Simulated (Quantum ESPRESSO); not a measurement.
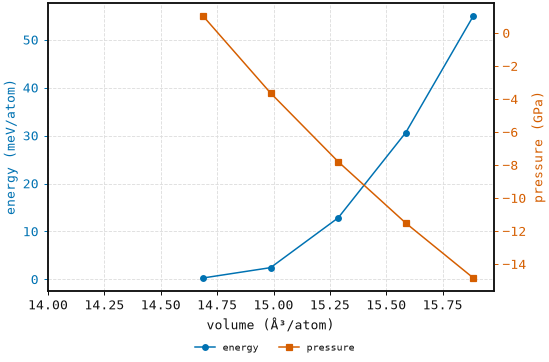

Plotted: energy and pressure against volume for WO₃, space group P6/mmm (No. 191).

Cell as given: a = 7.298 Å, b = 7.298 Å, c = 3.899 Å, α = 90.00°, β = 90.00°, γ = 120.00°; 12 atoms.

Computed with Quantum ESPRESSO 7.5: plane-wave DFT, no spin polarisation; energies at scaled volumes of the given cell, shape and fractions fixed, counted from the fit's minimum, third-order Birch-Murnaghan fit. Level: LDA.

```csv
setting,value
k mesh,3×3×6
occupations,Fermi–Dirac
smearing width,0.05 eV
potentials,GBRV 1.5 LDA
wave cutoff,761.9 eV
density cutoff,6095 eV
```

The points at volume 14.09 Å³/atom and 14.39 Å³/atom are left out of the plot. What values does the calculation give there?

```
volume (Å³/atom)  energy (meV/atom)  pressure (GPa)
           14.09              24.79           12.08
           14.39               7.38            6.25
```

Caveats: the atomic fractions, and in a volume scan the shape, are frozen while scaling, which makes layered, chain and framework solids too stiff.

Timing: the LDA equation of state behind this (12 atoms in its input) took 13 min (wall time) on 2 MPI ranks of Intel Xeon 6975P-C (Granite Rapids). Launch command: `OMP_NUM_THREADS=1 mpirun -n 2 pw.x -nk 2 -in pw.in > pw.out`. The host was shared with other jobs.
